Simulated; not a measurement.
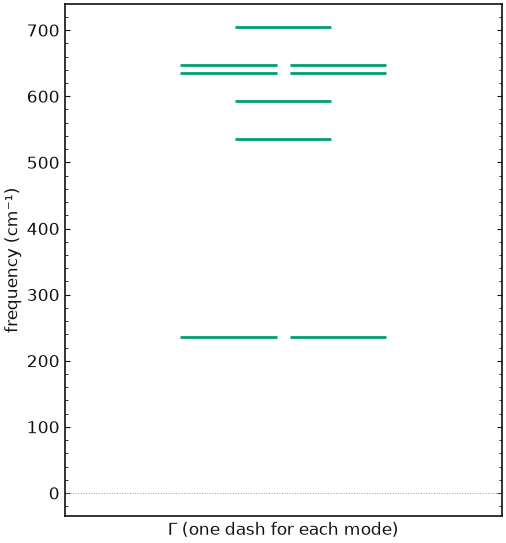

The plot gives the computed zone-centre optical phonon frequencies (the three acoustic modes are left out).

How it was computed, with an electronic-structure code: harmonic phonon frequencies at the zone centre with atoms at rest in the given cell, without the long-range term of polar modes, the three translations left out, imaginary frequencies are negative; plane waves with PAW datasets, Γ-centred k mesh. Level: PBE, no spin polarisation.

Question: For which of these solids was it computed?
A. GaAs, P6_3mc (No. 186), 23.7 Å³/atom
B. AlN, P6_3mc (No. 186), 10.6 Å³/atom
C. C, P6_3/mmc (No. 194), 5.7 Å³/atom

Answer: B, AlN: modes from 236.5 to 704.6 cm⁻¹. The others give: GaAs, modes from 56.2 to 252.9 cm⁻¹; C, modes from 527.0 to 1294.4 cm⁻¹.

For C, limits of the calculation: response not fully shown to be converged on the k mesh.

For GaAs, limits of the calculation: a crossing between the sampled k points may be missed.

Timing: 3 timed runs behind this (PBE phonon) needed 5 to 12 min of wall time each, on one thread of Arm Neoverse V1 or Arm Neoverse V2. The hosts were shared with other jobs. The program was a development build.
